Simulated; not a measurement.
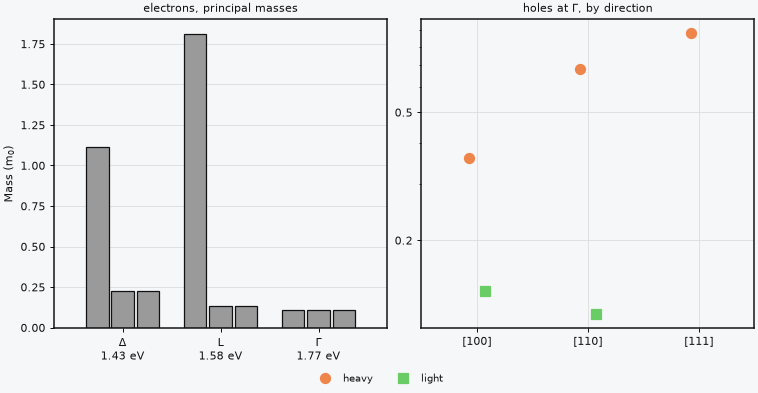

Effective masses at the band extrema of zincblende GaP, space group F-43m, 2 atoms in the primitive cell, in a cell relaxed beforehand (cubic a = 5.439 Å), in units of the free-electron mass, from finite differences of the levels. Left, the three principal masses of each conduction valley, with its energy above the valence top; right, the masses of the bands that meet at the valence top. Δ is the valley on the line from Γ to X. The light hole along [111] is left out. Each mass comes from the mean inverse mass of a pair of spin states, which spin-orbit coupling splits away from the extremum where the crystal has no centre of inversion.

Method: PBEsol, all-electron LAPW, spin-orbit coupling, no magnetisation, 8×8×8 k mesh, fixed occupations.

Hole masses: heavy 0.362 and light 0.139 along [100], heavy 0.88 along [111].

### Estimate the light-hole mass along [111] from the Luttinger form.

Along [100] the inverse masses are γ1 ∓ 2γ2, so γ1 = 4.98 and γ2 = 1.10. Along [111] they are γ1 ∓ 2γ3 and add up to 2γ1, which gives a light mass of 0.113. The run gives 0.114, and γ3 = 1.91.

### What are the masses of the lowest valley?

It lies at Δ, 1.43 eV above the valence top, with one mass of 1.11 and two of 0.225. Its 6 equivalent valleys give a density-of-states mass N^(2/3) (m1 m2 m3)^(1/3) = 1.26, and averaged over them a conductivity mass 3/(1/m1 + 1/m2 + 1/m3) = 0.306.

Not shown: a further valence band at Γ, 0.086 eV under the top.

| valley | energy (eV) | valleys | m1 | m2 | m3 |
| --- | --- | --- | --- | --- | --- |
| Δ | 1.43 | 6 | 1.11 | 0.225 | 0.225 |
| L | 1.58 | 4 | 1.81 | 0.132 | 0.132 |
| Γ | 1.77 | 1 | 0.111 | 0.111 | 0.111 |

Measured GaP has its conduction bottom near X; the order of its valleys hangs on the functional and the volume. LDA, GGA and most meta-GGA functionals understate gaps. An understated gap makes light masses too light.

Run time: the run behind this (2 atoms in its input) took 36 s of wall time on 2 threads of Arm Neoverse V2, with a peak memory of 0.48 GiB. The command was `dft run input.yaml --threads 2 --pin off --max-ram 5120MiB --backend cpu --events-out ev --progress --plain --runs-dir out`. The host was shared with other jobs. The program was a development build.
